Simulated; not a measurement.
Here is a crystal structure:

```
Ru
1.0
     4.23773    0.00000    0.00000
    -2.11886    3.66998    0.00000
     0.00000    0.00000    2.66665
Ru
3
Direct
  0.00000 0.00000 0.00000
  0.33333 0.66667 0.50000
  0.66667 0.33333 0.50000
```

What crystal do these data define?

The element is ruthenium. It is primitive hexagonal, space group P6/mmm (No. 191). The structure is of the kind named ω phase (AlB₂-like). The cell holds three atoms. Taking every contact within bonding distance, one finds Ru 2 to 5 (mean 4.0). Some metal-metal contacts may not be counted.

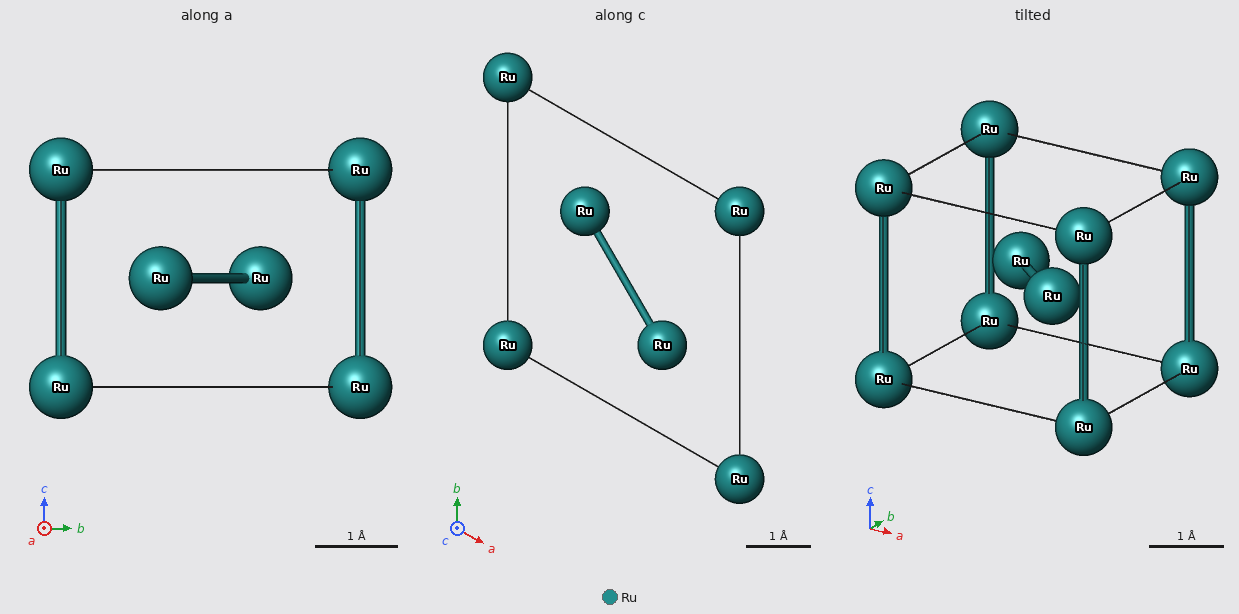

A ball-and-stick picture of a crystal structure, seen along the a axis, along the c axis and slightly off an axis. Thin lines show the conventional unit cell, with boundary atoms drawn in all their periodic places. Colours: ruthenium teal.

The structure comes from a structure listed in the Materials Project, with elements exchanged, so it need not be a known form of the compound. The picture shows the end point of a geometry optimisation with the program, DFT r2SCAN, scalar-relativistic, plane waves, PAW.

Cost: a run of the r2SCAN cell relaxation behind this (3 atoms in its input) took 57 s (wall time) on one thread of Intel Xeon 6975P-C (Granite Rapids), with a peak memory of 0.59 GiB. The host was shared with other jobs. The program was a development build.
